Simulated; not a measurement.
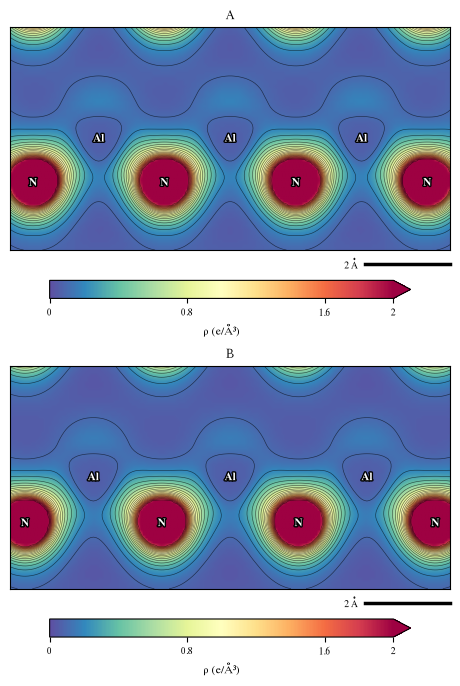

AlGaN2. The valence charge density (pseudo) of two cells that differ in size, on the (010) plane of each (indices in the axes of the calculation cell), at one length scale and on one colour scale: B has 11.6 Å³ an atom and A 10.3.

Theory: Kohn-Sham DFT of a periodic cell, PBE, built-in PAW.

Core electrons are frozen (PAW), and the valence fields are smoothed inside the atomic spheres.

Q: What does the compression do to the bonding and the properties?

A: From the larger cell to the smaller, Al–N goes from 1.93 to 1.85 Å, and the density at its midpoint from 0.65 to 0.74 e/Å³; the pressure goes from −5 to 19 GPa; the Kohn–Sham gap goes from 2.4 eV to 3.3 eV.

Cost: of two timed runs behind this (PBE single point; inputs of 4 atoms), the shorter took 2.9 s of wall time and the longer 3.1 s, on 2 threads of Arm Neoverse V1. The hosts were shared with other jobs. The program was a development build.
